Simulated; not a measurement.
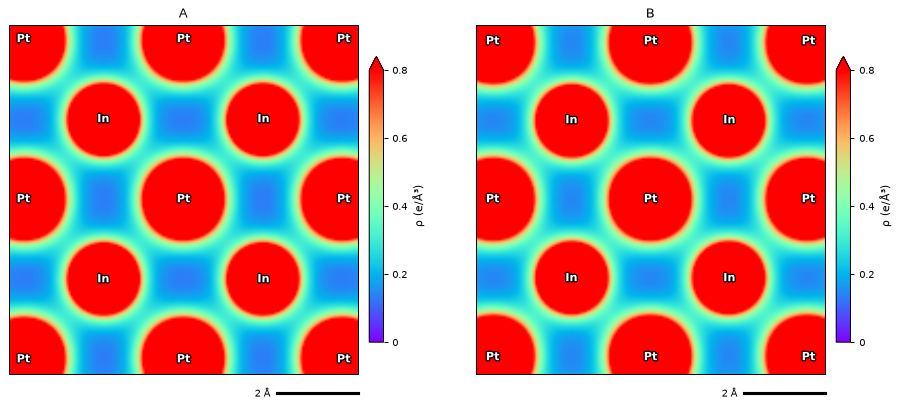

InPt3. The valence pseudo-density of two cells that differ in size, on the (010) plane of each (indices in the axes of the calculation cell), at one length scale and on one colour scale; one has 14.9 and the other 15.5 Å³ an atom.

Space group Pm-3m.

The calculation used an electronic-structure code, Kohn-Sham DFT of a periodic cell, LDA, built-in PAW.

In a PAW calculation such maps are meaningful between the atoms, not at the nuclei.

Question: Which panel shows the smaller cell, and what does the compression change?

Answer: Panel B is the smaller cell, by 4 % in volume. From the larger cell to the smaller, the shortest In–Pt contact goes from 2.80 to 2.76 Å, and the density at its midpoint from 0.31 to 0.34 e/Å³; the pressure goes from 0.7 to 12 GPa.

Time and hardware: of two timed runs behind this (LDA single point; inputs of 4 atoms), the shorter took 1.6 s of wall time and the longer 1.8 s, on 2 threads of AMD EPYC 7R43 (Zen 3). The hosts were shared, and the program was a development build.
